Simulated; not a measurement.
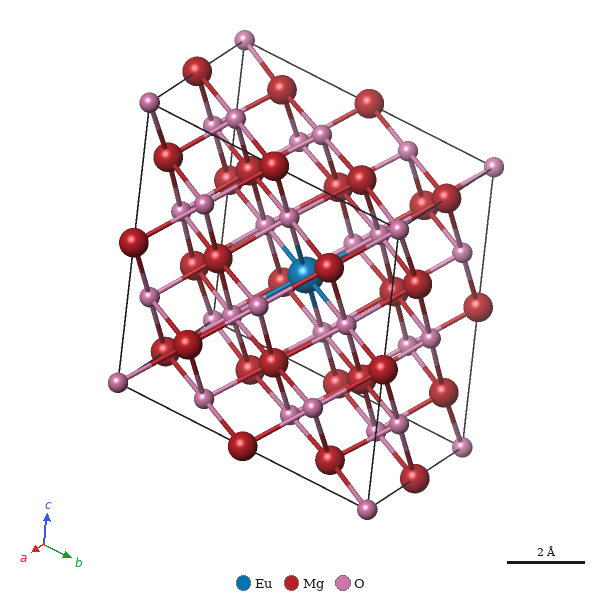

Ball-and-stick representation of a periodic structure, projected slightly off an axis. Atoms at the boundary of the supercell (the box) are drawn once for each face, edge or corner they touch. The host is MgO, in a cell of 32 sites, and the cell carries a charge of +1.

What defect is present?

Europium on a magnesium site (a substitutional impurity). It is bonded to six O in an octahedral arrangement at about 2.2 Å.

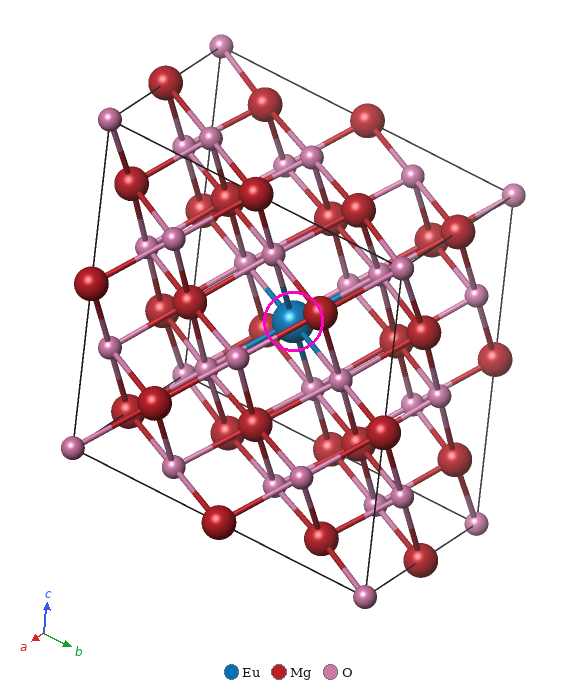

The same cell with a ring at the defect's site.

The atoms were relaxed in the host's cell with DFT PBE+U, scalar-relativistic, plane waves, PAW.

Timing: the PBE+U relaxation behind this took 44 s (wall time) on 8 threads of Intel Xeon at 2.5 GHz (Skylake/Cascade Lake). Shared machine; development build.
